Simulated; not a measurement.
System: BaF₂, space group Fm-3m (No. 225).

Structure:
```yaml
crystal:
  lattice:
    - [0.00000, 3.10005, 3.10005]
    - [3.10005, 0.00000, 3.10005]
    - [3.10005, 3.10005, 0.00000]
  atoms:
    - { symbol: Ba, position: [0.00000, 0.00000, 0.00000] }
    - { symbol: F, position: [0.75000, 0.75000, 0.75000] }
    - { symbol: F, position: [0.25000, 0.25000, 0.25000] }
```

How it was computed, with an electronic-structure code: Born effective charges by linear response at the zone centre, in units of the proton charge, Cartesian axes of the given cell; plane-wave DFT, no spin polarisation. Level: PBE.

k mesh 8×8×8; occupations fixed; potentials built-in PAW; wave cutoff 420 eV; density cutoff 1680 eV; program settings xc grid level 2, xc grid task field_response.

Describe the result: the mean Born effective charge of each atom. The cases: Ba; F 1; F 2.

The largest in size is that of Ba, 2.60 e, and the charges add up to 0.00 e. The charges are isotropic.

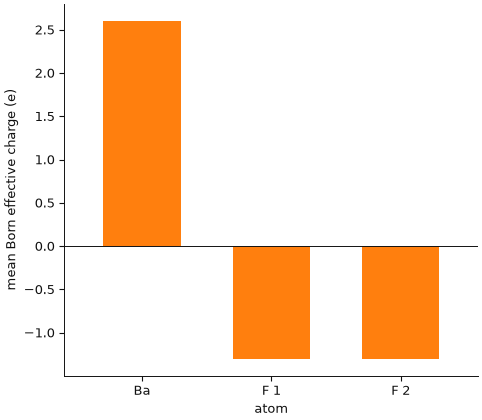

Note: spin-orbit coupling left out, heavy elements.

Run time: the run behind this (3 atoms in its input) needed 7.3 s of wall time on 2 threads of Arm Neoverse V2, with a peak memory of 0.48 GiB. The host was shared, so the time is rough. The program was a development build.
